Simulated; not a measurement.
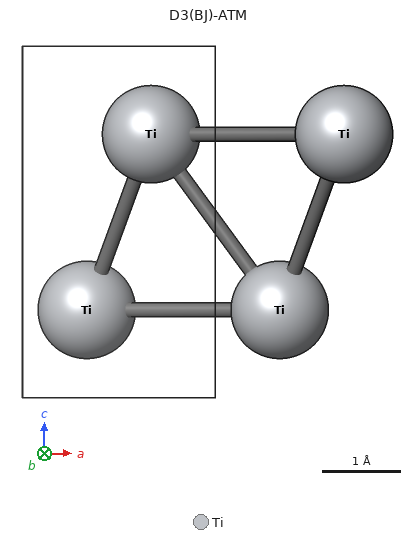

Solid Ti (set up in P6_3/mmc), relaxed (cell and atoms) with several dispersion corrections. The picture shows the result with D3(BJ)-ATM. The picture is a ball-and-stick view of the cell of the calculation, repeated 2 × 1 × 1 with one cell outlined, seen along the b axis.

Computed with an electronic-structure code: PBEsol, built-in PAW. Set-up: plane-wave cutoff 420 eV; k-point mesh 10 × 10 × 6; occupations fermi-dirac; smearing width 0.05 eV; no spin polarisation; cell and atoms relaxed; force threshold 0.01 eV/Å.

```tsv
dispersion correction	volume (Å³/atom)	a (Å)	c (Å)
D3(BJ)-ATM	16.046	2.864	4.518
none	?	?	?
D4	16.568	2.895	4.565
D3(BJ)	15.884	2.854	4.504
```

Estimate the missing row from the others, and compare with the calculation.

With none the volume is the largest of the series, above D4 (16.568). The calculation gives 16.727 Å³/atom (a = 2.904 Å, c = 4.580 Å). In order of volume: D3(BJ) < D3(BJ)-ATM < D4 < none; the spread is 5.3 %.

Time and hardware: 4 timed runs behind this (inputs of 2 atoms) took 7.8 to 8.8 s of wall time each, on 2 threads of Arm Neoverse V2. Among them: PBEsol+D4 cell relaxation, 7.8 s; PBEsol cell relaxation, 8.2 s. Each time covers all that its run computed. The hosts were shared with other jobs. The program was a development build.
